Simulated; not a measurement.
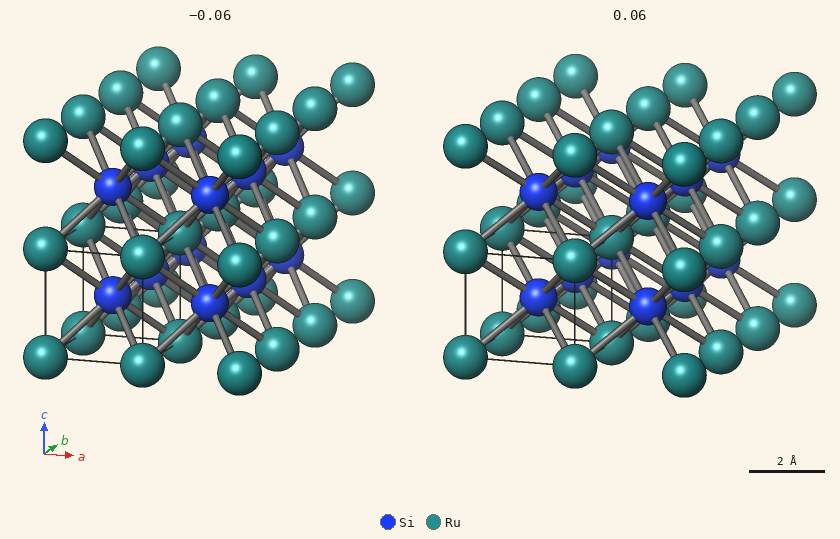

Solid SiRu (set up in Pm-3m), under uniaxial strain along a (b, c relaxed, atoms fixed by symmetry), with energies (extrapolated to zero smearing) counted from the relaxed crystal, which is the row at zero. The picture shows the first and the last member. Style: ball-and-stick. Shown: the cell of the calculation, repeated 2 × 3 × 2 with one cell outlined, slightly off an axis.

Computed with an electronic-structure code: DFT PBE, scalar-relativistic, plane waves, PAW. Settings: plane-wave cutoff 420 eV; k-point mesh 14 × 14 × 14; occupations gaussian; smearing width 0.1 eV; no spin polarisation; force threshold 0.008 eV/Å.

| strain | energy (meV/atom) | a (Å) | b (Å) |
| --- | --- | --- | --- |
| −0.06 | 72.47 | 2.760 | 2.976 |
| −0.04 | ? | ? | ? |
| −0.02 | 7.19 | 2.877 | 2.949 |
| 0.0 | 0.00 | 2.936 | 2.936 |
| 0.02 | 6.61 | 2.995 | 2.924 |
| 0.04 | 25.06 | 3.053 | 2.912 |
| 0.06 | 53.52 | 3.112 | 2.900 |

**Estimate the missing row from the others, and compare with the calculation.**

A parabola through three neighbouring rows (−0.06, −0.02, 0.0) gives, with Lagrange weights, (0.3333)(72.47) + (1.0000)(7.19) + (−0.3333)(0.00) = 31.34 meV/atom. The calculation gives 30.36 meV/atom (a = 2.819 Å, b = 2.962 Å). The estimate is 0.98 meV/atom too high. From the first member to the last: Si–Si 2.760 → 3.112 Å, Ru–Ru 2.760 → 3.112 Å, Ru–Ru 2.976 → 2.900 Å.

The whole series:

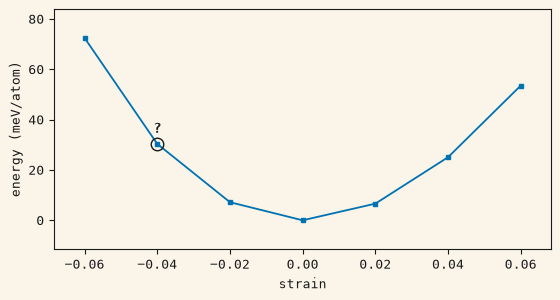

Wall times with 2 atoms in the input, where recorded: PBE single point, 3.6 s; PBE cell relaxation (6 runs), 39 to 44 s each. They ran on one thread (processor not recorded). Each time covers all that its run computed. The program was a development build.
